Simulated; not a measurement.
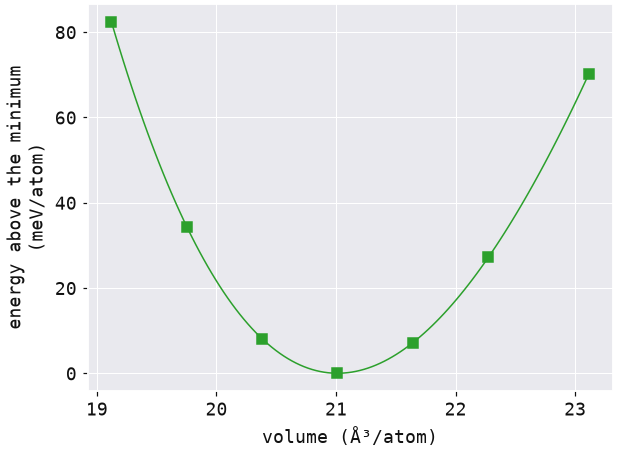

The picture above shows the energy above the minimum against volume.

Computed with an electronic-structure code: third-order Birch-Murnaghan fit to density functional energies at scaled volumes of the given relaxed cell, shape and atoms relaxed at each volume (as far as symmetry leaves them free); energies count from the fitted minimum; plane waves with PAW datasets, Γ-centred k mesh. Level: PBEsol, no spin polarisation.

For which of these solids was it computed?
A. SrC₂, C2/c (No. 15)
B. Ga₂Os, Fddd (No. 70)
C. Sb₂Ru, Pnnm (No. 58)

Answer. C, Sb₂Ru: energy above the minimum from 0.0 meV/atom to 82.4 meV/atom, V0 21.01 Å³/atom, B0 129 GPa. The others give: Ga₂Os, energy above the minimum from 0.0 meV/atom to 160.8 meV/atom, V0 14.02 Å³/atom, B0 197 GPa; SrC₂, energy above the minimum from 0.0 meV/atom to 10.5 meV/atom, V0 18.66 Å³/atom, B0 45.1 GPa.

For Ga₂Os, limits of the calculation: a crossing between the sampled k points may be missed.

For Sb₂Ru, limits of the calculation: the gap is small or closes, and spin-orbit coupling could change it.

Run times: 20 of the runs behind this (inputs of 6 atoms) took 71 s to 2.7 min of wall time each (median 1.7 min), on 1 to 2 threads of various Arm Neoverse and Intel Xeon processors. The hosts were shared, and the program was a development build.
